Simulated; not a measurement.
System: TiNi (space group P4/mmm).

Calculation: plane-wave DFT, collinear spins; energies at scaled volumes of the given cell, shape and fractions fixed, counted from the fit's minimum, third-order Birch-Murnaghan fit. All runs: collinear spin.

- k mesh: 10×10×8
- occupations: Fermi–Dirac
- smearing width: 0.05 eV
- potentials: built-in PAW

Settings that differ: r2SCAN: density cutoff 2000 eV, wave cutoff 500 eV; PBEsol: density cutoff 1680 eV, wave cutoff 420 eV.

Describe the result: the pressure against volume, with one curve for each functional. The cases: r2SCAN; PBEsol.

The fitted equilibrium volumes, smallest first, are PBEsol 12.889, r2SCAN 13.164 Å³/atom. The fitted bulk moduli, smallest first, are r2SCAN 165.7, PBEsol 173.3 GPa. For r2SCAN, the pressure falls from 8.04 GPa at volume 12.60 Å³/atom to −10.49 GPa at 14.21 Å³/atom, and changes sign near 13.17 Å³/atom. For PBEsol, the pressure falls from 4.14 GPa at volume 12.60 Å³/atom to −13.72 GPa at 14.21 Å³/atom, and changes sign near 12.89 Å³/atom.

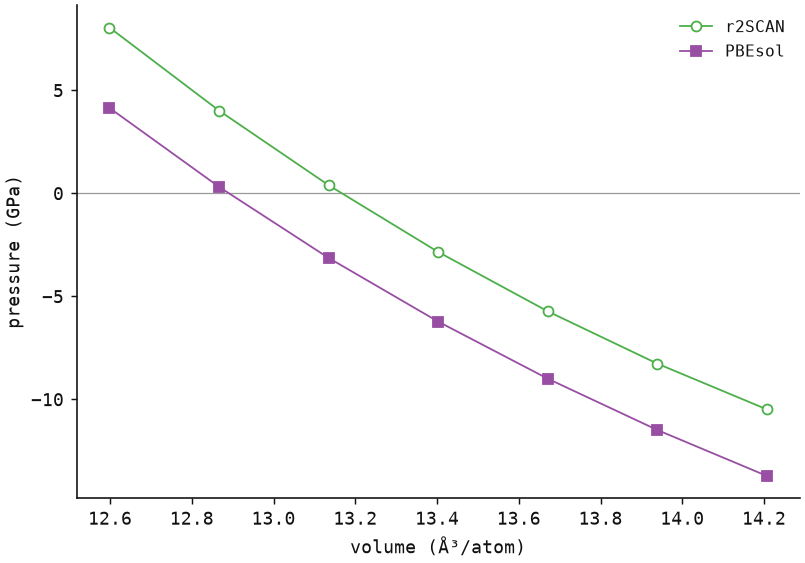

Keep in mind: state may lie high (r2SCAN); the atomic fractions, and in a volume scan the shape, are frozen while scaling, which makes layered, chain and framework solids too stiff.

Wall-clock times with 2 atoms in the input: PBEsol single point (7 runs), 8.9 to 13 s each; r2SCAN single point (7 runs), 35 to 42 s each; PBEsol equation of state, 75 s; r2SCAN equation of state, 4.3 min. They ran on one thread of Intel Xeon at 2.3 GHz. Each time covers all that its run computed. The hosts were shared, so the times are rough. The program was a development build.
